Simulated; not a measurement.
```yaml
crystal:
  lattice:
    - [3.97600, 0.00000, 0.00000]
    - [-1.98800, 3.44332, 0.00000]
    - [0.00000, 0.00000, 6.43200]
  atoms:
    - { symbol: Mn, position: [0.33333, 0.66667, 0.00000] }
    - { symbol: Mn, position: [0.66667, 0.33333, 0.50000] }
    - { symbol: S, position: [0.33333, 0.66667, 0.38500] }
    - { symbol: S, position: [0.66667, 0.33333, 0.88500] }
```

Space group P6_3mc; spin-polarised. Net moment 9.9 μB in the 4-atom cell of the calculation; not all magnetic orders were tried. Another magnetic order may lie lower.

Theory: DFT PBEsol, scalar-relativistic, plane waves, PAW.

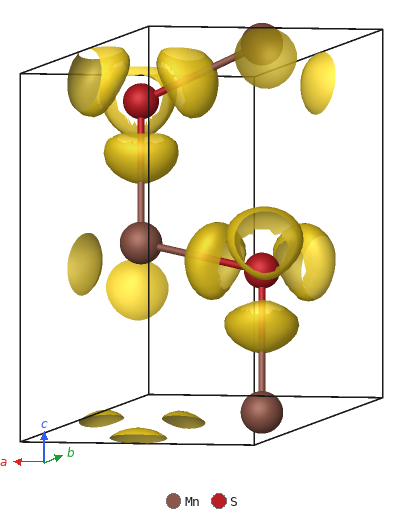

MnS. Density of the crystal less the sum of free-atom densities: yellow surfaces at +0.04, none at −0.04 e/Å³, in the conventional cell seen at an oblique angle (the regions close to the nuclei are left out). Cores are masked to 0.9 Å (Mn) and 0.7 Å (S).

In a PAW calculation such maps are meaningful between the atoms, not at the nuclei.

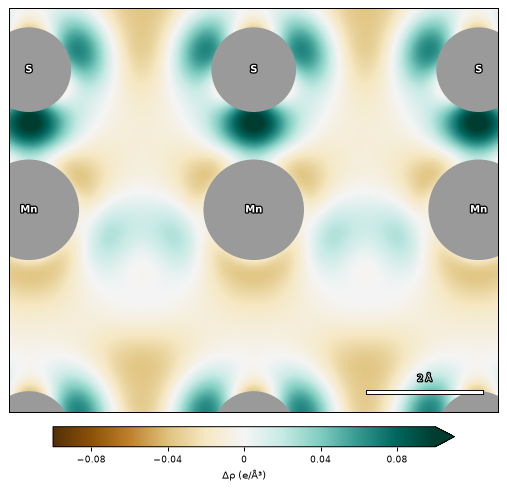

Also shown: a map on the (010) plane of the conventional cell, with grey discs over the atomic cores.

Describe the bonding charge.

Mn–S (2.41 Å): Δρ is +0.09 e/Å³ at the midpoint.
Over the whole cell, outside the masked cores, the largest gain, 0.12 e/Å³, lies 0.9 Å from a sulfur nucleus and 1.5 Å from a manganese one, and the largest loss, 0.04 e/Å³, lies 1.1 Å from a manganese nucleus.
The rearranged charge, half the integral of |Δρ|, is about 0.21 e an atom.
Bader charges: Mn +1.13 and S −1.13 e.

Metal or insulator at this level?

It is metallic at this level of theory.

Caution: this solution isn't shown to be the electronic ground state.

The run behind this (4 atoms in its input) took 48 s on 2 threads of Intel Xeon at 2.7 GHz, with a peak memory of 0.51 GiB. Command: `dft run input.yaml --threads 2 --pin off --max-ram 4096MiB --backend cpu --events-out ev --progress --plain --runs-dir out`. The host was shared, and the program was a development build.
